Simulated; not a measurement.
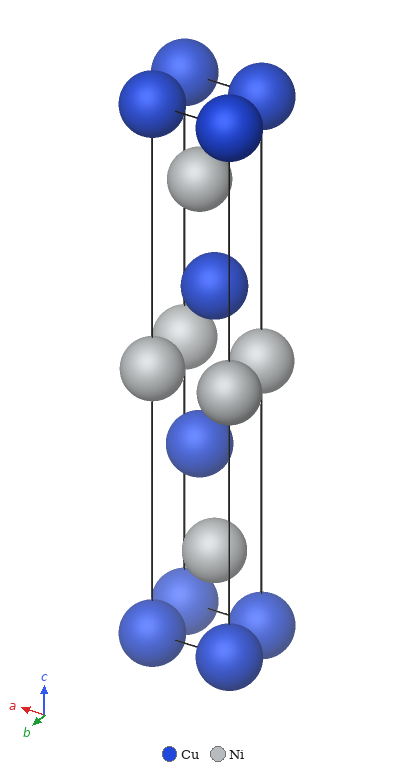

Spheres-only drawing of the structure, looking from a general direction. The wireframe shows the conventional unit cell.

Q: Which compound is drawn?

A: CuNi. The cell holds 3 Cu, 3 Ni, counting shared atoms by their share.

Q: What are the crystal system and the lattice centring?

A: Rhombohedral (trigonal R) lattice; the crystal system is trigonal.

Q: What space-group symmetry does the structure have?

A: R-3m (No. 166), with Cu on 3a and Ni on 3b.

It goes back to a structure listed in the Materials Project. Earlier steps of the study may have refined or changed the cell and positions. A calculation with the program used it as input.

At this level of theory the cell isn't at rest (compressed, at 9 GPa), so its distances can differ from those at equilibrium, the more so the softer the solid.

Time and hardware: the run behind this (2 atoms in its input) needed 9.9 min of wall time on one thread of Arm Neoverse V1, with a peak memory of 1.4 GiB. The host was shared with other jobs. The program was a development build.
